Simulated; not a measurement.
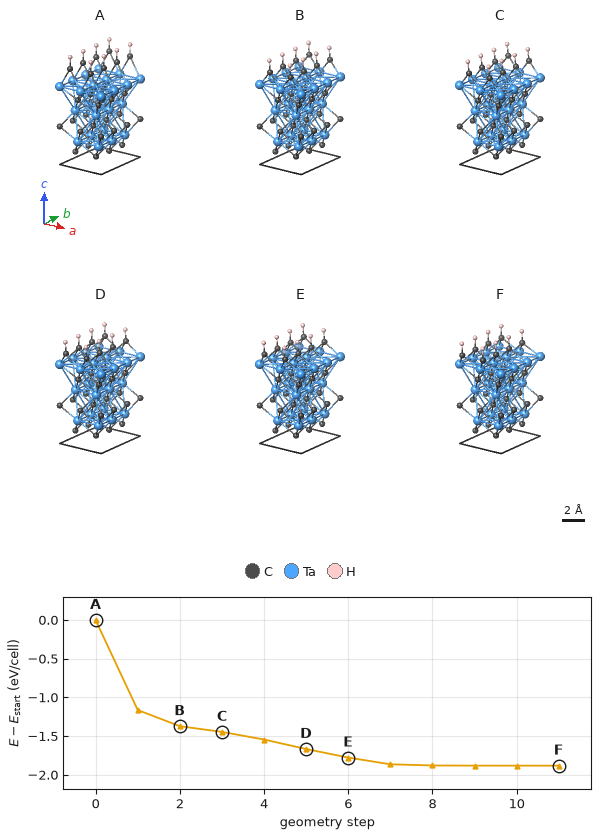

Frames of a constrained relaxation of a slab of composition Ta₃HC₄ (cut from the Fm-3m phase), marked on the history of the run. The picture is a ball-and-stick view of the 2 × 3 repeat of the cell, outlined in the plane, without the vacuum, seen slightly off an axis.

Case: CH put at a bridge Ta-Ta site. The slab is the (1 1 1) face of TaC with CH on it. 3 atoms are held fixed.

Method: DFT PBEsol, scalar-relativistic, plane waves, PAW.

The input:
```yaml
crystal:
  lattice:
    - [3.1393032032, 0.0, 0.0]
    - [-1.5696516016, 2.7187163241, 0.0]
    - [0.0, 0.0, 26.5080758298]
  atoms:
    - { symbol: C, position: [0.3333333333, 0.6666666667, 0.3206569973] }
    - { symbol: Ta, position: [0.6666666667, 0.3333333333, 0.3690050997] }
    - { symbol: C, position: [0.0, 0.0, 0.4173532022] }
    - { symbol: Ta, position: [0.3333333333, 0.6666666667, 0.4664262615] }
    - { symbol: C, position: [0.6666666667, 0.3333333333, 0.5158297939] }
    - { symbol: Ta, position: [0.0, 0.0, 0.558787492] }
    - { symbol: C, position: [0.5, 1.0, 0.6304637619] }
    - { symbol: H, position: [0.5, 1.0, 0.6719605498] }
basis:
  ecutwfc: 420
kpoints:
  mp_grid: { grid: [9, 9, 1] }
hamiltonian:
  xc: pbesol
scf:
  occupations: { method: gaussian, width: 0.1 }
output:
  forces: true
  eigenvalues: true
  write_density: true
  write_potential: true
  elf: true
  volumetric_format: npy
relax:
  adjacent_minimum: "off"
  f_tol: 0.03
  max_steps: 70
  constraints: [{ sites: [0, 1, 2] }]
efield:
  axis: 3
  dipole_correction: true
  ramp_width: 0.04
```

Command:
```bash
dft run input.yaml --threads 2 --pin off --max-ram 5120MiB --backend cpu --events-out ev --progress --plain --runs-dir out
```

### Describe the path.

Over 11 geometry steps the energy falls by 1.881 eV per cell of the calculation. The largest force component left free by the constraints goes from 4.7 to 0.01 eV/Å. H8 moves most: 1.13 Å at 57° to the normal (−c side). Largest moves by element: H 1.13 Å, C 1.09 Å, Ta 0.14 Å. The lattice vectors keep their values. Some distances before and after: Ta6–C7 3.317 → 2.155 Å, Ta6–C7 (another image) 2.465 → 2.138 Å, Ta4–Ta6 3.046 → 3.189 Å, C5–Ta6 2.141 → 2.246 Å. New near contacts form, among them: Ta6–C7 (3.32 → 2.16 Å). Bond angles that change, for instance: Ta6–C7–H8 140.4° → 123.4°, Ta6–C7–Ta6 79.1° → 94.5°, Ta6–C5–Ta6 94.3° → 89.0°. The run took 2.7 min on 2 threads of Arm Neoverse V1, on a shared host, peak memory 0.54 GiB. From step 0 to 2: C and H atoms move most (0.33 Å), energy −1.371 eV per cell of the calculation. From step 2 to 3: H8 moves most (0.19 Å), energy −73.7 meV per cell of the calculation. From step 3 to 5: C7 moves most (0.37 Å), energy −0.221 eV per cell of the calculation. From step 5 to 6: H8 moves most (0.20 Å), energy −0.110 eV per cell of the calculation. From step 6 to 11: C7 moves most (0.27 Å), energy −0.104 eV per cell of the calculation.

Limits of the set-up: the periodic images lie only 3.1 Å apart, so the values are limited by the cell's size.
